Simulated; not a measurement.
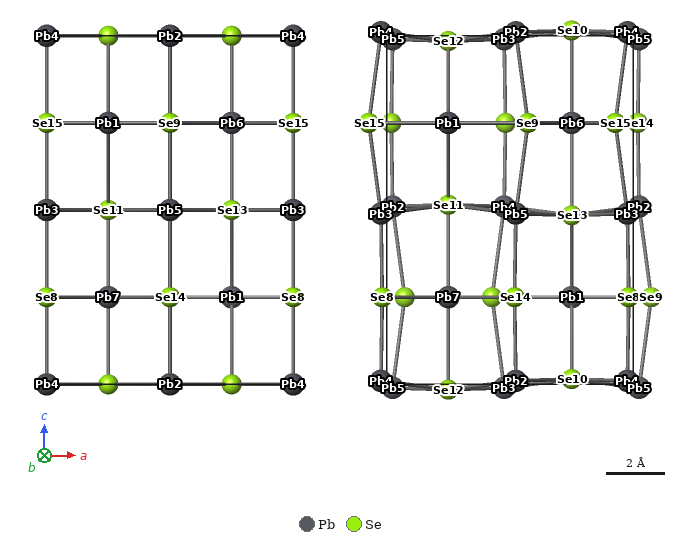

Two geometries of a defect cell of composition Pb7Se8 (started half-way along a vacancy jump, in the symmetry of that start), drawn at one scale. One is the start of a relaxation, the other its converged end. A ball-and-stick model of the conventional cell (2 times the calculation's cell), seen along the b axis. Lengths and directions refer to the drawn axes.

Level of theory: DFT PBEsol, scalar-relativistic, plane waves, PAW. Settings: plane-wave cutoff 420 eV; k-point mesh 4 × 4 × 4; occupations gaussian; smearing width 0.1 eV; no spin polarisation; atoms relaxed in a fixed cell; force threshold 0.02 eV/Å; at most 60 steps.

### Which geometry has the lower energy?

The right one is the relaxed one. Over 7 accepted moves (8 points after the start) the energy falls by 3.732 eV per cell of the calculation. Largest force component: 5.2 eV/Å at the start, 0.014 eV/Å at the end. The line search rejected the trial step at point 6 of the run, counted from 0. The largest moves, 0.63 Å, are those of Se9 and Se15. Se15 goes along −a. By element the largest moves are Se 0.63 Å, Pb 0.37 Å. The cell doesn't change. Some distances before and after: Se9–Se15 4.316 → 3.057 Å, Pb1–Se15 2.158 → 2.787 Å, Pb1–Se10 3.737 → 3.438 Å, Pb6–Se10 3.052 → 3.238 Å. Bond angles that change, for instance: Pb6–Se15–Pb7 90.0° → 117.7°, Se9–Pb7–Se15 90.0° → 62.3°, Se8–Pb7–Se15 180.0° → 158.8°.

Cost: the PBEsol relaxation behind this (15 atoms in its input) needed 2.4 min of wall time on 4 threads of Intel Xeon 6975P-C (Granite Rapids), with a peak memory of 2.1 GiB. Command: `dft run input.yaml --threads 4 --pin off --max-ram 9216MiB --backend cpu --events-out ev --progress --plain --runs-dir out`. The host was shared, so the time is rough. The program was a development build.
